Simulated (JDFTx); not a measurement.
**Ti: 7 runs along one coordinate**

System: Ti (Fm-3m, 1 atom in the cell).
Method: Kohn-Sham DFT of a periodic cell, PBE, PseudoDojo-SR-PBE-0.5-standard, no spin polarisation (JDFTx 1.7.0 (patched build)).

The 7 runs differ only in the geometry, by an even scaling of the cell at fixed fractional positions. The structure derives from an entry of the Crystallography Open Database.

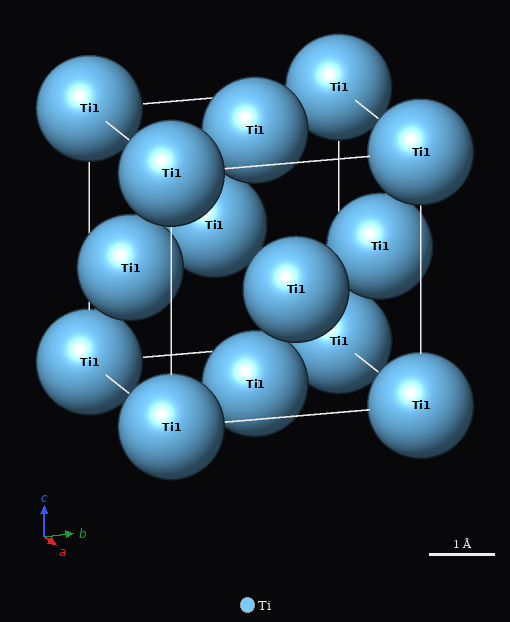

Figure 1. The structure of run 4 (spheres-only view of the cell 4 times as large as that of the calculation, set on its symmetry axes, seen slightly off an axis; atoms are numbered from 1 in the order of the input).

## Input of run 4
```
lattice \
    0.0000000000     3.8361440330     3.8361440330 \
    3.8361440330     0.0000000000     3.8361440330 \
    3.8361440330     3.8361440330     0.0000000000
coords-type Lattice
ion Ti     0.0000000000     0.0000000000     0.0000000000 1

ion-species pseudo/Ti.upf
elec-cutoff 42
elec-ex-corr gga-PBE
kpoint-folding 11 11 11
elec-smearing Fermi 0.0018374661
elec-n-bands 11
electronic-SCF nIterations 100 energyDiffThreshold 1e-08
electronic-minimize nIterations 30 energyDiffThreshold 1e-7
forces-output-coords Cartesian

dump-name run.$VAR
dump End Ecomponents EigStats BandEigs Kpoints Forces Stress
```

Command:
```bash
jdftx -c 1 -i Ti.in -o Ti.out
```

Run 5 differs from it as follows:
```diff
-    0.0000000000     3.8361440330     3.8361440330 \
-    3.8361440330     0.0000000000     3.8361440330 \
-    3.8361440330     3.8361440330     0.0000000000
+    0.0000000000     3.8615497007     3.8615497007 \
+    3.8615497007     0.0000000000     3.8615497007 \
+    3.8615497007     3.8615497007     0.0000000000
```

## Results, with one run withheld

| run | volume per atom (Å³) | free energy per atom, from the lowest run given (meV) | pressure (GPa) |
| --- | --- | --- | --- |
| 1 | 15.727 | 60.51 | 12.56 |
| 2 | 16.062 | 37.32 | 9.53 |
| 3 | 16.396 | 20.16 | 6.85 |
| 4 | 16.731 | 8.53 | 4.30 |
| 5 | 17.065 | ? | ? |
| 6 | 17.400 | 0.00 | −0.14 |
| 7 | 17.735 | 2.31 | −2.13 |

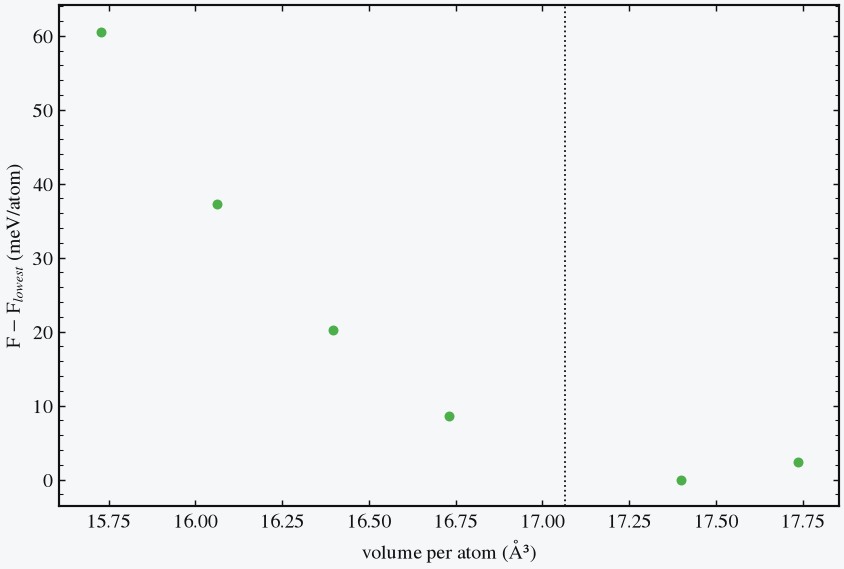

Figure 2. Free energy per atom of the runs given; the dotted line marks run 5.

What should run 5 give?

A cubic polynomial in V^(−2/3) (the Birch–Murnaghan form), fitted to the 6 runs given, misses them by at most 0.02 meV per atom. With x = V^(−2/3) − 0.15336 Å⁻², it reads F = 10.839 + 4994.8 x + 5.7059e+05 x² − 1.017e+06 x³ (meV per atom). At run 5 it gives 1.95 meV per atom, and the run itself gives 1.95. The slope of the fit gives a pressure −dF/dV of 2.01 GPa there, and the run prints 1.97 GPa. The fit has its minimum at 17.381 Å³ per atom, where V d²F/dV² gives 106 GPa: the bulk modulus at this level, since symmetry fixes the shape and the positions.

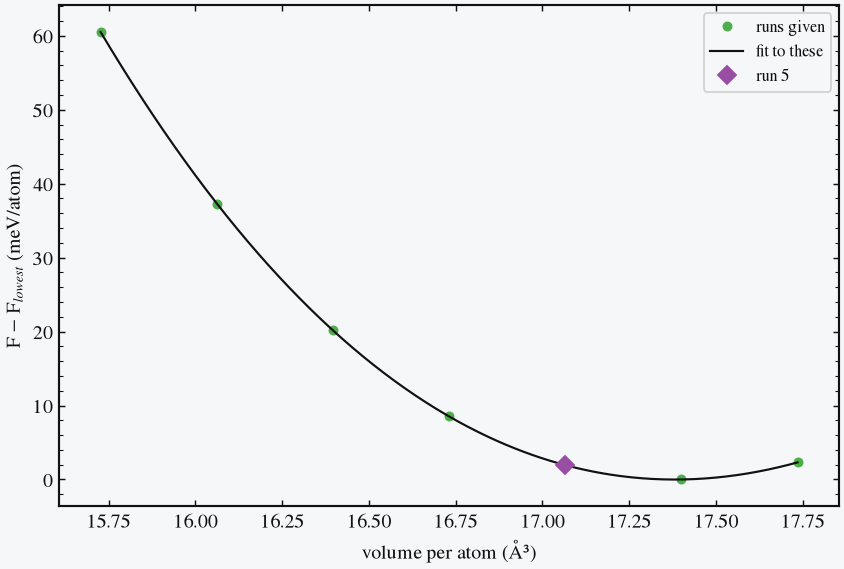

Figure 3. The fit and the withheld run.

## Some lines of the output (run 5)
```
[...]
unit cell volume = 115.164
     Etot =      -58.3111210797018700
        F =      -58.3115675555331237
	HOMO-LUMO gap: +0.001377
	Optical gap  : +0.024904 at state 21 ( [ +0.000000 +0.181818 -0.363636 ] spin 0 )
```

Time and hardware: 7 timed runs behind this (PBE equation of state) took 21 to 48 s of wall time each (median 23 s), on one thread of Arm Neoverse V1. The hosts were shared with other jobs.
